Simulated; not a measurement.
# Calculations on ScPd3

## 1. Vibrations

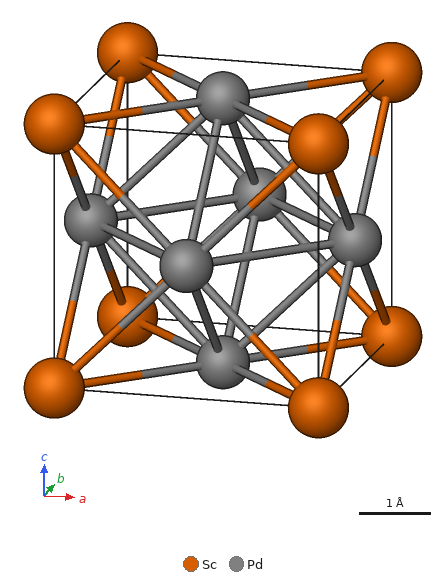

Phonons of crystalline ScPd3 relaxed at 6 GPa, space group Pm-3m (No. 221), at the zone centre. A ball-and-stick model of the cell of the calculation, seen slightly off an axis.

These are results of DFT LDA, scalar-relativistic, plane waves, PAW, not measurements. Settings: plane-wave cutoff 420 eV; k-point mesh 12 × 12 × 12; occupations fermi dirac; smearing width 0.15 eV; target pressure 6 GPa; no spin polarisation.

The frequencies depend somewhat on the k-mesh and the smearing.

Q: Which optical modes does it have, at what frequencies, and is it stable there?

A: The calculation's cell holds 4 atoms, so there are 9 optical modes, in 3 levels. The optical modes span T₂u + 2T₁u. No level is unstable.

| level | symmetry | frequency (cm⁻¹) | activity |
| --- | --- | --- | --- |
| 1 | T₂u | 155 | silent |
| 2 | T₁u | 185 | infrared-active |
| 3 | T₁u | 241 | infrared-active |

The crystal is a metal, so free carriers screen the infrared response.

The displacement patterns (one member of each degenerate set):

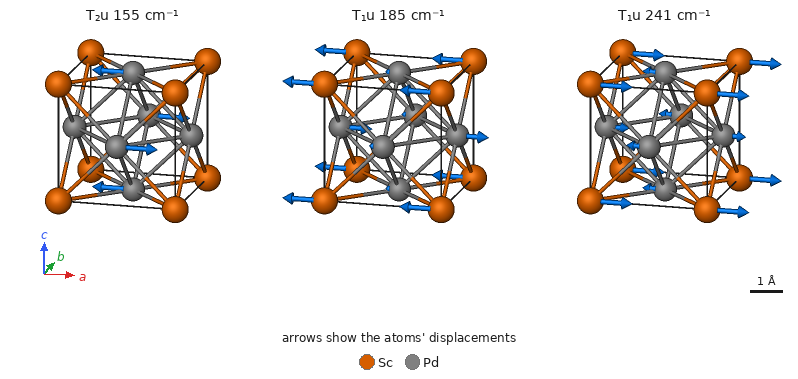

## 2. One mode

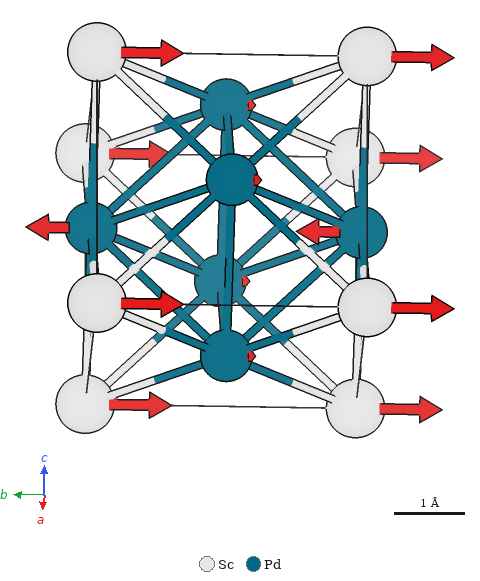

One vibrational mode of crystalline ScPd3 at the zone centre. The red arrows give the relative displacements of the atoms. Style: ball-and-stick. Shown: the cell of the calculation, from a free direction.

Level of theory: DFT LDA, scalar-relativistic, plane waves, PAW.

Input file:
```yaml
crystal:
  lattice:
    - [3.9027291362, 0.0, 0.0]
    - [0.0, 3.9027291362, 0.0]
    - [0.0, 0.0, 3.9027291362]
  atoms:
    - { symbol: Sc, position: [0.0, 0.0, 0.0] }
    - { symbol: Pd, position: [0.0, 0.5, 0.5] }
    - { symbol: Pd, position: [0.5, 0.0, 0.5] }
    - { symbol: Pd, position: [0.5, 0.5, 0.0] }
basis:
  ecutwfc: 420
kpoints:
  mp_grid: { grid: [12, 12, 12] }
hamiltonian:
  xc: lda
scf:
  occupations: { method: fermi_dirac, width: 0.15 }
output:
  eigenvalues: true
phonons:
  method: dfpt
  eigenvectors: true
```

Run as
```bash
dft run input.yaml --threads 1 --pin off --max-ram 3072MiB --backend cpu --events-out ev --progress --plain --runs-dir out
```

The frequencies depend somewhat on the k-mesh and the smearing.

> What mode is this, and where does it lie in the spectrum?

This is the T₁u mode (triply degenerate; one member of the set is drawn) at 173 cm⁻¹, optical level 2 of 3, counted from below, infrared-active by symmetry. All motion is along b; the kinetic energy is shared as Pd 56 %, Sc 44 %. The crystal is a metal, so free carriers screen the infrared response.

## 3. One mode

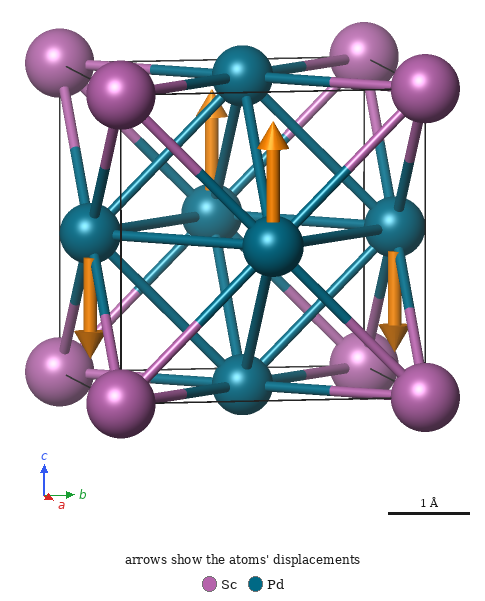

One vibrational mode of a crystal of ScPd₃ at 0.98 times its rest volume at the zone centre. The orange arrows are the displacements of the atoms (eigenvector over the root of the mass), of arbitrary overall length and sign. The picture is a ball-and-stick view of the cell of the calculation, seen slightly off an axis.

The calculation used DFT LDA, scalar-relativistic, plane waves, PAW. Settings: plane-wave cutoff 420 eV; k-point mesh 12 × 12 × 12; occupations fermi dirac; smearing width 0.15 eV; no spin polarisation.

The frequencies depend somewhat on the k-mesh and the smearing.

Question: What mode is this, and where does it lie in the spectrum?

Answer: This is the T₂u mode (triply degenerate; one member of the set is drawn) at 152 cm⁻¹, the lowest optical level, silent by symmetry (neither infrared- nor Raman-active). The Sc atoms stay at rest; all motion is along c; atoms of one kind move against one another, with no net shift of their sublattice.

## 4. Softest mode

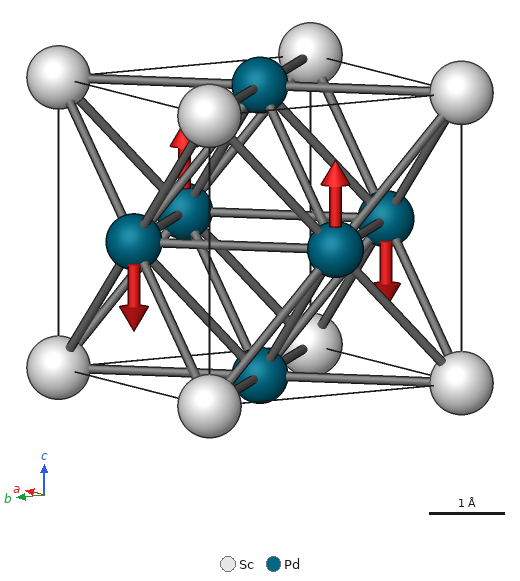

The lowest optical mode of crystalline ScPd3 at 1.02 times its rest volume, space group Pm-3m (No. 221), at the zone centre. The red arrows are the displacements of the atoms (eigenvector over the root of the mass), of arbitrary overall length and sign. A ball-and-stick model of the cell of the calculation, seen from a free direction.

Computed with DFT LDA, scalar-relativistic, plane waves, PAW. (plane-wave cutoff 420 eV; k-point mesh 12 × 12 × 12; occupations fermi dirac; smearing width 0.15 eV; no spin polarisation)

The frequencies depend somewhat on the k-mesh and the smearing.

Is the structure stable against all modes at this point?

Answer. Yes: this softest mode has a real frequency, and so have all others here. That speaks for this wave vector alone: the rest of the zone wasn't checked in this run. This is the T₂u mode (triply degenerate; one member of the set is drawn) at 139 cm⁻¹, the lowest optical level, silent by symmetry (neither infrared- nor Raman-active). The Sc atoms stay at rest; all motion is along c; atoms of one kind move against one another, with no net shift of their sublattice.

Run times: 4 timed runs behind this (LDA phonon) needed 5.7 to 10 min of wall time each, on one thread of Arm Neoverse V1. The hosts were shared with other jobs. The program was a development build.
